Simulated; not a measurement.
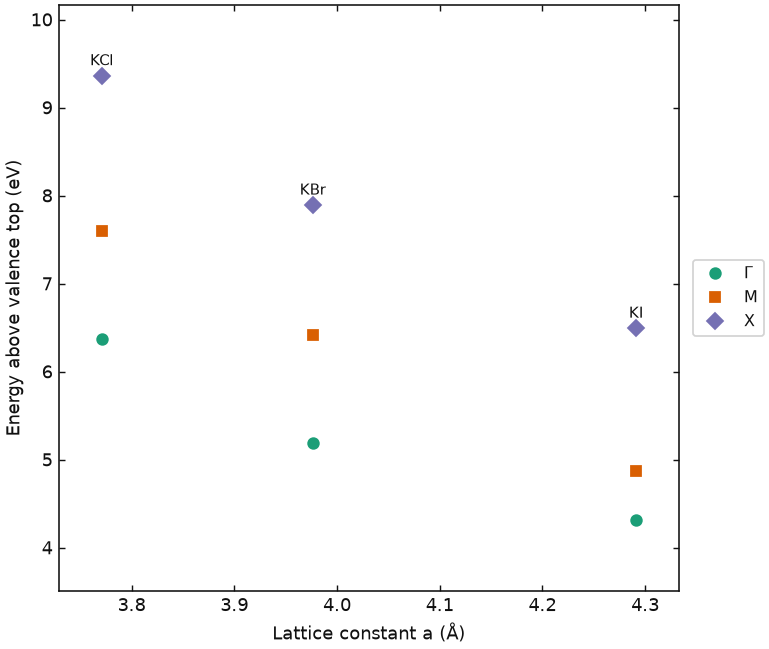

Lowest conduction level at each named k point, counted from the valence-band top at M, for three CsCl-type crystals against the lattice constant, each in a cell relaxed with r2SCAN. All by the program with HSE06, without spin-orbit coupling, no moments; potentials: built-in PAW set.

How does the value at Γ change from Cl to I?

Answer. KCl 6.37, KBr 5.19 and KI 4.31 eV: it falls at each step to the heavier element.

With the valence top at M, which of these have their lowest conduction level there too?

Answer. Not one of them; KCl has it at Γ, KBr has it at Γ and KI has it at Γ.

| compound | a (Å) | k mesh | Γ (eV) | M (eV) | X (eV) |
| --- | --- | --- | --- | --- | --- |
| KCl | 3.771 | 6×6×6 | 6.37 | 7.60 | 9.36 |
| KBr | 3.976 | 4×4×4 | 5.19 | 6.41 | 7.89 |
| KI | 4.291 | 4×4×4 | 4.31 | 4.87 | 6.49 |

The PAW data sets were made with another functional. Spin-orbit coupling is left out, which matters for I and Br. KBr and KI: the k mesh is thin for exact exchange. The usual form of KCl is rocksalt. The usual form of KBr is rocksalt. The usual form of KI is rocksalt.

Timing: 3 timed runs behind this (HSE06 single point; inputs of 2 atoms) took 33 s to 3.1 min of wall time each, on 2 threads (processor not recorded). Launch command: `dft run input.yaml --threads 2 --pin off --max-ram 2211MiB --backend cpu --events-out ev --progress --plain --runs-dir out`. The program was a development build.
